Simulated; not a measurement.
# Run report: ZnSe, geometry relaxation (part 1 of 2)

- system: ZnSe (slab, 6 atoms in the cell)
- method: DFT PBEsol, scalar-relativistic, plane waves, PAW, no spin polarisation

The structure derives from an entry of the Crystallography Open Database. The input holds or restrains some coordinates. It belongs to a series of runs on one base structure; here: clean slab, lower half held. Figures and captions count atoms from 1; the log counts them from 0 in places.

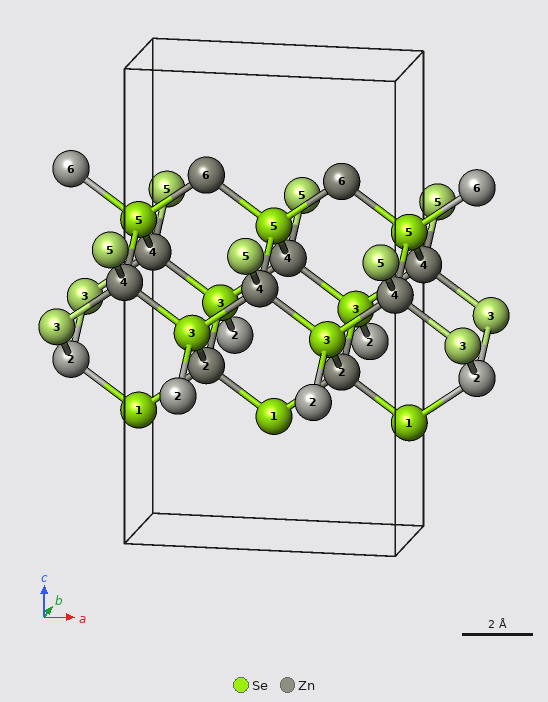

Fig. 1: The starting structure (ball-and-stick view of the 2 × 1 repeat of the cell, with the vacuum cut short, seen slightly off an axis; neighbours outside the cell are drawn fainter; atoms are numbered from 1 in the order of the input). An atom can appear more than once, as a periodic image. Near neighbours in the periodic cell (some may lie outside the picture): Se has 2 Zn at 2.44 Å; Zn has 4 Se at 2.44 Å; Se has 4 Zn at 2.44 Å; Zn has 2 Se at 2.44 Å.

Input file:
```yaml
crystal:
  lattice:
    - [3.9832742423, 0.0, 0.0]
    - [0.0, 3.9832742423, 0.0]
    - [0.0, 0.0, 24.0415005702]
  atoms:
    - { symbol: Se, position: [0.0, 0.5, 0.3535553022] }
    - { symbol: Zn, position: [0.5, 0.5, 0.4121331813] }
    - { symbol: Se, position: [0.5, 0.0, 0.4707110604] }
    - { symbol: Zn, position: [0.0, 0.0, 0.5292889396] }
    - { symbol: Se, position: [0.0, 0.5, 0.5878668187] }
    - { symbol: Zn, position: [0.5, 0.5, 0.6464446978] }
basis:
  ecutwfc: 420
kpoints:
  mp_grid: { grid: [7, 7, 1] }
hamiltonian:
  xc: pbesol
scf:
  occupations: { method: gaussian, width: 0.05 }
output:
  forces: true
  eigenvalues: true
relax:
  adjacent_minimum: "off"
  f_tol: 0.03
  max_steps: 70
  constraints: [{ sites: [0, 1, 2] }]
efield:
  axis: 3
  dipole_correction: true
  ramp_width: 0.04
```

Run as:
```bash
dft run input.yaml --threads 2 --pin off --max-ram 5120MiB --backend cpu --events-out ev --progress --plain --runs-dir out
```

The program's output:
```
Engine: dft, x86_64-unknown-linux-gnu
Pseudopotentials: kind: paw
Pseudopotential: Se, paw, valence charge 16, recommended cutoff 420 eV (normal), Se.paw
Pseudopotential: Zn, paw, valence charge 12, recommended cutoff 420 eV (normal), Zn.paw
Functional definition: PBEsol
  exchange = pbesol_x
  correlation = pbesol_c
Crystal: 6 atoms, lattice volume = 381.454 Å³
Basis set: ecut = 420 eV, 7457 PW (Γ), exchange–correlation on 54×54×324 points (8 copies of the dense FFT grid, shifted against one another)
Bands: 51, of which v1, the nominal top of the filled ones, is band 42 counted from 1 (41 counted from 0)
Symmetry: 4 space group operations
Space group: Pmm2 (ITA 25), of the structure as read, at distance tolerance 7.3e-5 Å
k-points: 16 of 49
Non-local potential: Se, projectors of the file, l = 0: 2, l = 1: 2, l = 2: 3, l = 3: 1
Non-local potential: Zn, projectors of the file, l = 0: 2, l = 1: 2, l = 2: 3, l = 3: 1
PAW form: soft (Blöchl's): semilocal exchange-correlation on the pseudo side does not see the compensation charge
PAW frozen core: Se, regenerated for the run's functional, and the local potential with it (the file was generated under x = pbe(κ = 0.804, μ = 0.2195149727645171), c = pbe(β = 0.06672455060314922))
PAW frozen core: Zn, regenerated for the run's functional, and the local potential with it (the file was generated under x = pbe(κ = 0.804, μ = 0.2195149727645171), c = pbe(β = 0.06672455060314922))
PAW one-centre angular grid: Se, 590 points (default); XC on 64 Gauss nodes
PAW one-centre angular grid: Zn, 590 points (default); XC on 64 Gauss nodes
Initial density: superposition of atomic densities (neutral atoms: chi_scale 0, normalization atom), corrected by the library's trained network
Initial wavefunctions: pseudopotential atomic-orbital guess
Functional: x = pbesol(κ = 0.804, μ = 0.12345679012345678), c = pbesol(β = 0.046)
SCF iter   1: F=—  HF=-26115.923962 eV  |F-HF|=—  |Δ(HF+E_count)|=         —  Δρ=2.22e-3  dr2=6.00e-2  ethr=1.77e-3  p=0.212 e·Å  D=1.00e-1 V/Å  ΔV_dip=-2.41 eV  dr2_dipole=1.34e-2  V_vac-E_F(+/−)=4.04/6.46 eV  ⟨swp⟩=10.7  Hψ=3873  notcnv=0  defer=21
efield: sawtooth ramp at fractional position 0.9800 (placed from the atoms, in the widest stretch of the axis that holds none; the zero of the levels goes with the place), width 0.0400; the density the first Hamiltonian is built on has a dipole p = 0.212 e·Å; the dipole correction subtracts the counter field D = 1.00e-1 V/Å, which shifts the + side's vacuum level by -2.41 eV against the − side's; the planar-averaged density in the ramp window peaks in size at 6.1e-6 e/Å³
preconditioner: auto → LDOS  [insulator: Δε(μ)=0.051 eV  Ē_g=10.102 eV  σ=0.050 eV  W_gap=0.53  n_scr=60 (ndim 8)  ℏωp=14.0 eV  f_vac=0.594  D(μ)=3.22/eV (n_scr^D=8)  ε∞_Penn≈2.9  β→1.0]
SCF iter   2: F=—  HF=-26115.922949 eV  |F-HF|=—  |Δ(HF+E_count)|=   1.01e-3  Δρ=2.24e-3  dr2=3.58e-2  ethr=7.14e-5  p=0.218 e·Å  D=1.03e-1 V/Å  ΔV_dip=-2.48 eV  dr2_dipole=1.05e-2  V_vac-E_F(+/−)=4.02/6.50 eV  ⟨swp⟩=2.2  Hψ=1456  notcnv=0  defer=57
SCF iter   3: F=—  HF=-26115.916964 eV  |F-HF|=—  |Δ(HF+E_count)|=   5.98e-3  Δρ=1.14e-3  dr2=4.52e-3  ethr=4.27e-5  p=0.216 e·Å  D=1.03e-1 V/Å  ΔV_dip=-2.47 eV  dr2_dipole=2.73e-4  V_vac-E_F(+/−)=4.02/6.48 eV  ⟨swp⟩=2.0  Hψ=1230  notcnv=0  defer=57
SCF iter   4: F=—  HF=-26115.915663 eV  |F-HF|=—  |Δ(HF+E_count)|=   1.30e-3  Δρ=2.38e-4  dr2=6.60e-4  ethr=5.39e-6  p=0.216 e·Å  D=1.03e-1 V/Å  ΔV_dip=-2.47 eV  dr2_dipole=9.02e-5  V_vac-E_F(+/−)=4.02/6.49 eV  ⟨swp⟩=2.0  Hψ=1243  notcnv=0  defer=57
SCF iter   5: F=—  HF=-26115.915620 eV  |F-HF|=—  |Δ(HF+E_count)|=   4.32e-5  Δρ=1.63e-4  dr2=2.63e-4  ethr=7.85e-7  p=0.216 e·Å  D=1.02e-1 V/Å  ΔV_dip=-2.46 eV  dr2_dipole=1.67e-9  V_vac-E_F(+/−)=4.02/6.48 eV  ⟨swp⟩=2.0  Hψ=1189  notcnv=0  defer=57
SCF iter   6: F=—  HF=-26115.915592 eV  |F-HF|=—  |Δ(HF+E_count)|=   2.81e-5  Δρ=1.01e-4  dr2=1.29e-4  ethr=3.13e-7  p=0.216 e·Å  D=1.02e-1 V/Å  ΔV_dip=-2.46 eV  dr2_dipole=9.98e-6  V_vac-E_F(+/−)=4.02/6.48 eV  ⟨swp⟩=2.0  Hψ=1137  notcnv=0  defer=57
SCF iter   7: F=—  HF=-26115.915572 eV  |F-HF|=—  |Δ(HF+E_count)|=   2.00e-5  Δρ=5.05e-5  dr2=4.29e-5  ethr=1.54e-7  p=0.216 e·Å  D=1.02e-1 V/Å  ΔV_dip=-2.46 eV  dr2_dipole=1.29e-5  V_vac-E_F(+/−)=4.03/6.48 eV  ⟨swp⟩=2.0  Hψ=1096  notcnv=0  defer=57
SCF iter   8: F=—  HF=-26115.915566 eV  |F-HF|=—  |Δ(HF+E_count)|=   6.14e-6  Δρ=2.67e-5  dr2=2.44e-5  ethr=2.68e-8  p=0.215 e·Å  D=1.02e-1 V/Å  ΔV_dip=-2.46 eV  dr2_dipole=1.20e-5  V_vac-E_F(+/−)=4.03/6.48 eV  ⟨swp⟩=20.6  Hψ=3997  notcnv=0
SCF iter   9: F=-26115.915563 eV  HF=-26115.915565 eV  |F-HF|=2.01e-6  |Δ(HF+E_count)|=   3.46e-7  Δρ=1.30e-5  dr2=2.17e-6  ethr=2.68e-8  p=0.215 e·Å  D=1.02e-1 V/Å  ΔV_dip=-2.45 eV  dr2_dipole=2.48e-7  V_vac-E_F(+/−)=4.03/6.48 eV  ⟨swp⟩=20.4  Hψ=3296  notcnv=0
SCF 1 converged in 9 iterations: F = -26115.915563 eV  dr2 = 2.17e-6
  greatest PAW one-centre occupation: 1.000 electrons in one spin orbital (limit 2), on the Se atom at site 0 (counted from 0), in its partial waves of l = 2
relax step   1: F+E_penalty+E_count = -26115.91556327 eV  Δ(F+E_penalty+E_count) = +0.000e0 eV  max|allowed force component| = 7.166e-1 eV/Å  Δτ_max = 0.0000 Å  (9 SCF iters, dr2 threshold 2.25e-5 eV, accepted)
Initial density: handed on by an earlier stage of this run
Initial wavefunctions: those handed on with the density
iter 1 solved again at ethr=5.46e-5 eV; its pass at ethr=3.10e-3 eV (dr2=4.59e-2 eV) is discarded
SCF iter   1: F=—  HF=-26115.956001 eV  |F-HF|=—  |Δ(HF+E_count)|=         —  Δρ=1.17e-3  dr2=3.82e-2  ethr=5.46e-5  p=0.215 e·Å  D=1.02e-1 V/Å  ΔV_dip=-2.45 eV  dr2_dipole=1.48e-2  V_vac-E_F(+/−)=3.99/6.44 eV  ⟨swp⟩=1.1  Hψ=2429  notcnv=0  defer=60
efield: sawtooth ramp at fractional position 0.9800 (handed on by an earlier solve), width 0.0400; the density the first Hamiltonian is built on has a dipole p = 0.215 e·Å; the dipole correction subtracts the counter field D = 1.02e-1 V/Å, which shifts the + side's vacuum level by -2.45 eV against the − side's; the planar-averaged density in the ramp window peaks in size at 4.4e-6 e/Å³
preconditioner: auto → LDOS  [insulator: Δε(μ)=0.048 eV  Ē_g=10.140 eV  σ=0.050 eV  W_gap=0.50  n_scr=60 (ndim 8)  ℏωp=14.0 eV  f_vac=0.594  D(μ)=3.40/eV (n_scr^D=8)  ε∞_Penn≈2.9  β→1.0]
SCF iter   2: F=—  HF=-26115.954566 eV  |F-HF|=—  |Δ(HF+E_count)|=   1.44e-3  Δρ=5.34e-4  dr2=2.51e-3  ethr=4.55e-5  p=0.218 e·Å  D=1.04e-1 V/Å  ΔV_dip=-2.49 eV  dr2_dipole=8.75e-4  V_vac-E_F(+/−)=3.98/6.47 eV  ⟨swp⟩=1.7  Hψ=803  notcnv=0  defer=60
SCF iter   3: F=—  HF=-26115.954553 eV  |F-HF|=—  |Δ(HF+E_count)|=   1.27e-5  Δρ=4.38e-4  dr2=4.58e-4  ethr=2.99e-6  p=0.217 e·Å  D=1.03e-1 V/Å  ΔV_dip=-2.48 eV  dr2_dipole=6.08e-6  V_vac-E_F(+/−)=3.98/6.46 eV  ⟨swp⟩=2.0  Hψ=1201  notcnv=0  defer=60
SCF iter   4: F=—  HF=-26115.954317 eV  |F-HF|=—  |Δ(HF+E_count)|=   2.36e-4  Δρ=1.01e-4  dr2=1.30e-4  ethr=5.45e-7  p=0.217 e·Å  D=1.03e-1 V/Å  ΔV_dip=-2.48 eV  dr2_dipole=4.18e-5  V_vac-E_F(+/−)=3.98/6.46 eV  ⟨swp⟩=2.0  Hψ=1138  notcnv=0  defer=60
SCF iter   5: F=-26115.954269 eV  HF=-26115.954306 eV  |F-HF|=3.69e-5  |Δ(HF+E_count)|=   1.11e-5  Δρ=4.03e-5  dr2=2.96e-5  ethr=3.82e-8  p=0.217 e·Å  D=1.03e-1 V/Å  ΔV_dip=-2.48 eV  dr2_dipole=1.01e-5  V_vac-E_F(+/−)=3.99/6.46 eV  ⟨swp⟩=11.7  Hψ=4169  notcnv=0
SCF 2 converged in 5 iterations: F = -26115.954269 eV  dr2 = 2.96e-5
relax step   2: F+E_penalty+E_count = -26115.95426911 eV  Δ(F+E_penalty+E_count) = -3.871e-2 eV  max|allowed force component| = 3.669e-1 eV/Å  Δτ_max = 0.0540 Å  (5 SCF iters, dr2 threshold 3.21e-5 eV, accepted)
SCF iter   1: F=—  HF=-26115.973857 eV  |F-HF|=—  |Δ(HF+E_count)|=         —  Δρ=2.05e-3  dr2=1.67e-1  ethr=4.48e-4  p=0.217 e·Å  D=1.03e-1 V/Å  ΔV_dip=-2.48 eV  dr2_dipole=7.24e-2  V_vac-E_F(+/−)=3.94/6.41 eV  ⟨swp⟩=4.0  Hψ=1864  notcnv=0  defer=57
efield: sawtooth ramp at fractional position 0.9800 (handed on by an earlier solve), width 0.0400; the density the first Hamiltonian is built on has a dipole p = 0.217 e·Å; the dipole correction subtracts the counter field D = 1.03e-1 V/Å, which shifts the + side's vacuum level by -2.48 eV against the − side's; the planar-averaged density in the ramp window peaks in size at 1.8e-6 e/Å³
preconditioner: auto → LDOS  [metal: Δε(μ)=0.033 eV  Ē_g=10.162 eV  σ=0.050 eV  W_gap=0.36  n_scr=60 (ndim 8)  ℏωp=14.0 eV  f_vac=0.595  D(μ)=3.59/eV (n_scr^D=8)  β→1.0]
SCF iter   2: F=—  HF=-26115.970591 eV  |F-HF|=—  |Δ(HF+E_count)|=   3.27e-3  Δρ=9.33e-4  dr2=1.55e-2  ethr=1.98e-4  p=0.224 e·Å  D=1.06e-1 V/Å  ΔV_dip=-2.55 eV  dr2_dipole=6.70e-3  V_vac-E_F(+/−)=3.91/6.46 eV  ⟨swp⟩=1.9  Hψ=999  notcnv=0  defer=60
SCF iter   3: F=—  HF=-26115.970152 eV  |F-HF|=—  |Δ(HF+E_count)|=   4.39e-4  Δρ=7.01e-4  dr2=1.40e-3  ethr=1.84e-5  p=0.222 e·Å  D=1.06e-1 V/Å  ΔV_dip=-2.54 eV  dr2_dipole=2.04e-4  V_vac-E_F(+/−)=3.91/6.45 eV  ⟨swp⟩=2.0  Hψ=1217  notcnv=0  defer=60
SCF iter   4: F=—  HF=-26115.969675 eV  |F-HF|=—  |Δ(HF+E_count)|=   4.76e-4  Δρ=1.48e-4  dr2=4.72e-4  ethr=1.67e-6  p=0.222 e·Å  D=1.05e-1 V/Å  ΔV_dip=-2.53 eV  dr2_dipole=2.06e-4  V_vac-E_F(+/−)=3.91/6.45 eV  ⟨swp⟩=2.0  Hψ=1288  notcnv=0  defer=58
SCF iter   5: F=—  HF=-26115.969648 eV  |F-HF|=—  |Δ(HF+E_count)|=   2.77e-5  Δρ=5.19e-5  dr2=4.01e-5  ethr=5.62e-7  p=0.221 e·Å  D=1.05e-1 V/Å  ΔV_dip=-2.53 eV  dr2_dipole=6.27e-6  V_vac-E_F(+/−)=3.92/6.44 eV  ⟨swp⟩=2.0  Hψ=900  notcnv=0  defer=58
SCF iter   6: F=—  HF=-26115.969642 eV  |F-HF|=—  |Δ(HF+E_count)|=   5.85e-6  Δρ=3.08e-5  dr2=8.79e-6  ethr=1.00e-8  p=0.221 e·Å  D=1.05e-1 V/Å  ΔV_dip=-2.52 eV  dr2_dipole=7.53e-8  V_vac-E_F(+/−)=3.92/6.44 eV  ⟨swp⟩=13.2  Hψ=4127  notcnv=0
SCF iter   7: F=-26115.969640 eV  HF=-26115.969641 eV  |F-HF|=1.26e-6  |Δ(HF+E_count)|=   1.01e-6  Δρ=1.55e-5  dr2=1.63e-6  ethr=1.00e-8  p=0.221 e·Å  D=1.05e-1 V/Å  ΔV_dip=-2.52 eV  dr2_dipole=6.42e-8  V_vac-E_F(+/−)=3.92/6.44 eV  ⟨swp⟩=7.9  Hψ=3103  notcnv=0
SCF 3 converged in 7 iterations: F = -26115.969640 eV  dr2 = 1.63e-6
relax step   3: F+E_penalty+E_count = -26115.96963957 eV  Δ(F+E_penalty+E_count) = -1.537e-2 eV  max|allowed force component| = 3.236e-2 eV/Å  Δτ_max = 0.0407 Å  (7 SCF iters, dr2 threshold 8.41e-6 eV, accepted)
SCF iter   1: F=—  HF=-26115.969734 eV  |F-HF|=—  |Δ(HF+E_count)|=         —  Δρ=2.34e-4  dr2=3.12e-3  ethr=5.02e-5  p=0.221 e·Å  D=1.05e-1 V/Å  ΔV_dip=-2.52 eV  dr2_dipole=1.39e-3  V_vac-E_F(+/−)=3.93/6.45 eV  ⟨swp⟩=2.4  Hψ=1283  notcnv=0  defer=59
efield: sawtooth ramp at fractional position 0.9800 (handed on by an earlier solve), width 0.0400; the density the first Hamiltonian is built on has a dipole p = 0.221 e·Å; the dipole correction subtracts the counter field D = 1.05e-1 V/Å, which shifts the + side's vacuum level by -2.52 eV against the − side's; the planar-averaged density in the ramp window peaks in size at 2.0e-6 e/Å³
preconditioner: auto → LDOS  [metal: Δε(μ)=0.048 eV  Ē_g=10.171 eV  σ=0.050 eV  W_gap=0.44  n_scr=60 (ndim 8)  ℏωp=14.0 eV  f_vac=0.595  D(μ)=2.50/eV (n_scr^D=8)  β→1.0]
SCF iter   2: F=—  HF=-26115.969697 eV  |F-HF|=—  |Δ(HF+E_count)|=   3.71e-5  Δρ=1.96e-4  dr2=1.72e-3  ethr=3.71e-6  p=0.220 e·Å  D=1.04e-1 V/Å  ΔV_dip=-2.50 eV  dr2_dipole=7.98e-4  V_vac-E_F(+/−)=3.94/6.44 eV  ⟨swp⟩=1.0  Hψ=944  notcnv=0  defer=59
SCF iter   3: F=—  HF=-26115.969647 eV  |F-HF|=—  |Δ(HF+E_count)|=   4.96e-5  Δρ=4.81e-5  dr2=7.65e-6  ethr=2.05e-6  p=0.220 e·Å  D=1.04e-1 V/Å  ΔV_dip=-2.51 eV  dr2_dipole=1.22e-7  V_vac-E_F(+/−)=3.93/6.44 eV  ⟨swp⟩=1.0  Hψ=757  notcnv=0  defer=59
SCF iter   4: F=—  HF=-26115.969763 eV  |F-HF|=—  |Δ(HF+E_count)|=   1.16e-4  Δρ=2.36e-5  dr2=4.27e-6  ethr=9.10e-9  p=0.220 e·Å  D=1.04e-1 V/Å  ΔV_dip=-2.51 eV  dr2_dipole=8.78e-7  V_vac-E_F(+/−)=3.93/6.44 eV  ⟨swp⟩=2.1  Hψ=1178  notcnv=0  defer=59
SCF iter   5: F=—  HF=-26115.969762 eV  |F-HF|=—  |Δ(HF+E_count)|=   6.23e-7  Δρ=8.38e-6  dr2=1.27e-6  ethr=5.08e-9  p=0.220 e·Å  D=1.04e-1 V/Å  ΔV_dip=-2.51 eV  dr2_dipole=3.55e-7  V_vac-E_F(+/−)=3.93/6.44 eV  ⟨swp⟩=2.0  Hψ=1024  notcnv=0  defer=59
SCF iter   6: F=—  HF=-26115.969762 eV  |F-HF|=—  |Δ(HF+E_count)|=   5.90e-8  Δρ=4.23e-6  dr2=3.18e-7  ethr=1.51e-9  p=0.220 e·Å  D=1.04e-1 V/Å  ΔV_dip=-2.51 eV  dr2_dipole=1.21e-7  V_vac-E_F(+/−)=3.93/6.44 eV  ⟨swp⟩=2.0  Hψ=1010  notcnv=0  defer=59
SCF iter   7: F=-26115.969762 eV  HF=-26115.969762 eV  |F-HF|=2.11e-8  |Δ(HF+E_count)|=   1.74e-8  Δρ=2.21e-6  dr2=2.37e-8  ethr=1.19e-10  p=0.220 e·Å  D=1.04e-1 V/Å  ΔV_dip=-2.51 eV  dr2_dipole=3.89e-9  V_vac-E_F(+/−)=3.93/6.44 eV  ⟨swp⟩=11.8  Hψ=3641  notcnv=0
SCF 4 converged in 7 iterations: F = -26115.969762 eV  dr2 = 2.37e-8
relax step   4: F+E_penalty+E_count = -26115.96976239 eV  Δ(F+E_penalty+E_count) = -1.228e-4 eV  max|allowed force component| = 8.487e-3 eV/Å  Δτ_max = 0.0097 Å  (7 SCF iters, accepted)
```

Time and hardware: a run of the PBEsol relaxation behind this (6 atoms in its input) took 23 s on 2 threads of AMD EPYC 9R45 (Zen 5), with a peak memory of 0.76 GiB. The host was shared with other jobs. The program was a development build.
